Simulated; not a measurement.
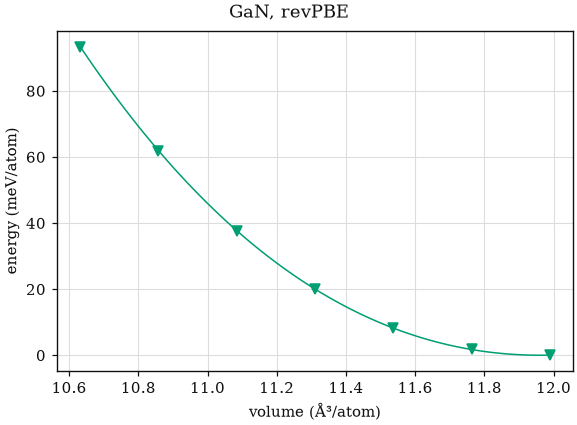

The picture above shows the energy against volume for GaN, space group P6_3mc (No. 186).

The given structure:
```yaml
crystal:
  lattice:
    - [3.18000, 0.00000, 0.00000]
    - [-1.59000, 2.75396, 0.00000]
    - [0.00000, 0.00000, 5.16600]
  atoms:
    - { symbol: Ga, position: [0.66667, 0.33333, 0.50000] }
    - { symbol: Ga, position: [0.33333, 0.66667, 0.00000] }
    - { symbol: N, position: [0.66667, 0.33333, 0.87500] }
    - { symbol: N, position: [0.33333, 0.66667, 0.37500] }
```

Computed with an electronic-structure code: plane-wave DFT, no spin polarisation; energies at scaled volumes of the given cell, shape and fractions fixed, counted from the fit's minimum, third-order Birch-Murnaghan fit. Level: revPBE.

k mesh 10×10×5; occupations Fermi–Dirac; smearing width 0.05 eV; potentials built-in PAW; wave cutoff 420 eV; density cutoff 1680 eV.

From this curve and the settings, what does the calculation give for the pressure at the same points?

The pressure falls from 25.04 GPa at volume 10.63 Å³/atom to −0.39 GPa at 11.99 Å³/atom, and changes sign near 11.96 Å³/atom.

```tsv
volume (Å³/atom)	pressure (GPa)
10.63	25.04
10.86	19.64
11.08	14.77
11.31	10.37
11.54	6.41
11.76	2.84
11.99	-0.39
```

Caveats: the fit and the printed pressures may not fully agree, or the minimum may lie near the end of the range; the functional was run on potentials made for another functional; the atomic fractions, and in a volume scan the shape, are frozen while scaling, which makes layered, chain and framework solids too stiff.

The revPBE equation of state behind this (4 atoms in its input) took 64 s of wall time on 2 threads of Intel Xeon at 2.5 GHz (Skylake/Cascade Lake). The host was shared, and the program was a development build.
